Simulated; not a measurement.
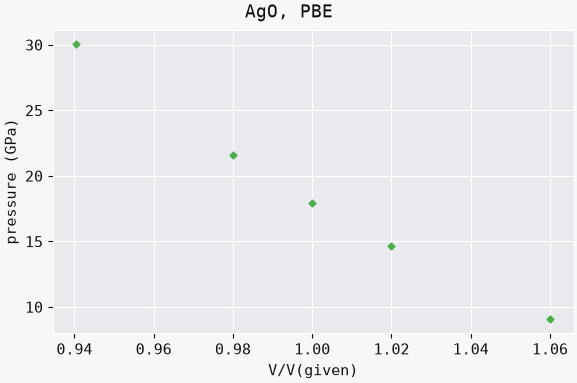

Computed with an electronic-structure code: periodic Kohn-Sham DFT of a crystal at fixed atoms, scaled to the stated factor times the given cell; pressure positive in compression. Level: PBE.

- method: frozen-core PAW
- relativity: scalar
- k mesh: 10×10×10
- occupations: Fermi–Dirac
- smearing width: 0.02 eV
- wave cutoff: 420 eV
- PAW set: soft_2

Cell as given: a = 3.405 Å, b = 3.405 Å, c = 3.405 Å, α = 60.00°, β = 60.00°, γ = 60.00°; 2 atoms.

Caption: Pressure against V/V(given) for AgO, space group F-43m (No. 216).

V(given) is 13.96 Å³/atom.

The pressure falls from 30.1 GPa at V/V(given) 0.941 to 9.1 GPa at 1.060.

Note: the volumes run don't bracket the minimum of the energy, so any equilibrium value is extrapolated.

Timing: 5 timed runs behind this (inputs of 2 atoms) took 2.4 to 20 s of wall time each (median 2.5 s), on one thread (processor not recorded). The program was a development build.
